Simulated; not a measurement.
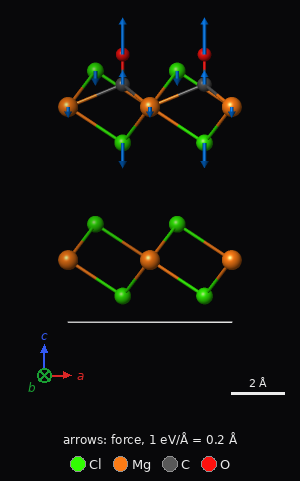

Starting geometry of a slab of composition Mg2CCl4O (cut from the P-3m1 phase) with the computed forces as blue arrows. A ball-and-stick model of the 2 × 1 repeat of the cell, outlined in the plane, without the vacuum, seen along the b axis.

Case: CO put at a hollow Cl-Cl-Cl site. The slab is the (0 0 1) face of MgCl2 with CO on it. 3 atoms are held fixed.

Level of theory: DFT PBE+D3(BJ), scalar-relativistic, plane waves, PAW.

Input file:
```yaml
crystal:
  lattice:
    - [3.6237027868, 0.0, 0.0]
    - [-1.8118513934, 3.1382186692, 0.0]
    - [0.0, 0.0, 28.7621154285]
  atoms:
    - { symbol: Cl, position: [0.6666666667, 0.3333333333, 0.2955276368] }
    - { symbol: Mg, position: [0.0, 0.0, 0.3433946608] }
    - { symbol: Cl, position: [0.3333333333, 0.6666666667, 0.3912616848] }
    - { symbol: Cl, position: [0.6666666667, 0.3333333333, 0.4997187119] }
    - { symbol: Mg, position: [0.0, 0.0, 0.5476219719] }
    - { symbol: Cl, position: [0.3333333333, 0.6666666667, 0.5956689821] }
    - { symbol: C, position: [0.6666666667, 0.3333333333, 0.5775896443] }
    - { symbol: O, position: [0.6666666667, 0.3333333333, 0.6175727952] }
basis:
  ecutwfc: 420
kpoints:
  mp_grid: { grid: [9, 9, 1] }
hamiltonian:
  xc: pbe
  dispersion: d3bj
scf:
  occupations: { method: gaussian, width: 0.05 }
output:
  forces: true
  eigenvalues: true
relax:
  adjacent_minimum: "off"
  f_tol: 0.03
  max_steps: 70
  constraints: [{ sites: [0, 1, 2] }]
efield:
  axis: 3
  dipole_correction: true
  ramp_width: 0.04
```

Run as
```bash
dft run input.yaml --threads 1 --pin off --max-ram 3072MiB --backend cpu --events-out ev --progress --plain --runs-dir out
```

Q: Is this structure relaxed? If not, where do the atoms go?

A: It isn't relaxed: the largest force vector, on O8, is 7.16 eV/Å. The final displacements follow the starting forces only in part (cosine between the two patterns 0.71). The largest moves, 3.60 Å, are those of C7 and O8. C7 goes along the normal (+c). By element the largest moves are C 3.60 Å, O 3.59 Å, Cl 0.02 Å, Mg 0.02 Å. The cell doesn't change. Some distances before and after: Cl4–C7 2.240 → 5.826 Å, Mg5–C7 2.263 → 4.917 Å, Cl6–O8 2.185 → 4.699 Å, Cl6–C7 2.156 → 3.717 Å. Near contacts open: Mg5–C7 (2.26 → 4.92 Å). The energy falls by 8.986 eV per cell of the calculation in 20 accepted moves (21 points after the start). The largest force component goes from 7.2 to 0.014 eV/Å. 1 step only repeated the SCF at the same geometry. The run took about 5 core-minutes on a shared host.

Limits of the set-up: the periodic images lie only 3.6 Å apart, so the values are limited by the cell's size.
